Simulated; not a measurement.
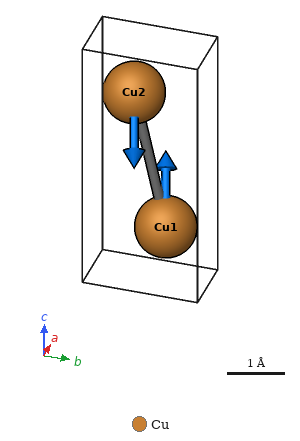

Normal modes of crystalline Cu, space group P6₃/mmc (No. 194), at the zone centre. The optical levels lie at 104 (×2), 240 cm⁻¹. One mode is drawn. The blue arrows give the relative displacements of the atoms. The picture is a ball-and-stick view of the cell of the calculation, seen from a free direction.

Computed with DFT PBE, scalar-relativistic, plane waves, PAW. (plane-wave cutoff 420 eV; k-point mesh 18 × 18 × 10; occupations fermi dirac; smearing width 0.15 eV; no spin polarisation)

The frequencies depend somewhat on the k-mesh and the smearing.

> To which level does it belong?

The level at 240 cm⁻¹. This is the B₁g mode, the highest optical level, silent by symmetry (neither infrared- nor Raman-active). All motion is along c; atoms of one kind move against one another, with no net shift of their sublattice.

The PBE phonon run behind this took 59 s (wall time) on one thread of AMD EPYC 7R43 (Zen 3), with a peak memory of 1.2 GiB. The host was shared, and the program was a development build.
